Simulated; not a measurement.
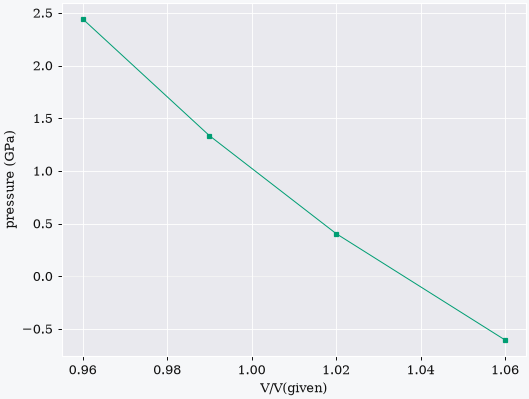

The picture above shows the pressure against V/V(given).

Computed with an electronic-structure code: periodic Kohn-Sham DFT of a crystal at fixed atoms, scaled to the stated factor times the given cell; pressure positive in compression, energy less spherical unpolarised free atoms. Level: LDA.

For which of these solids was it computed?
A. InSb, F-43m (No. 216), 34.0 Å³/atom
B. Ti, Fm-3m (No. 225), 16.7 Å³/atom
C. RbCl, Pm-3m (No. 221), 26.2 Å³/atom

C, RbCl: pressure from −0.605 GPa to 2.443 GPa. The others give: InSb, pressure from −2.796 GPa to 2.552 GPa; Ti, pressure from −10.4 GPa to 2.4 GPa.

For InSb, limits of the calculation: PAW files made with PBE; no spin-orbit coupling on heavy atoms.

For Ti, limits of the calculation: PAW files made with PBE.

Run times: 26 timed runs behind this took 1.6 to 29 s of wall time each (median 2.4 s), on one thread of Arm Neoverse V1 or Arm Neoverse V2. The hosts were shared with other jobs. The program was a development build.
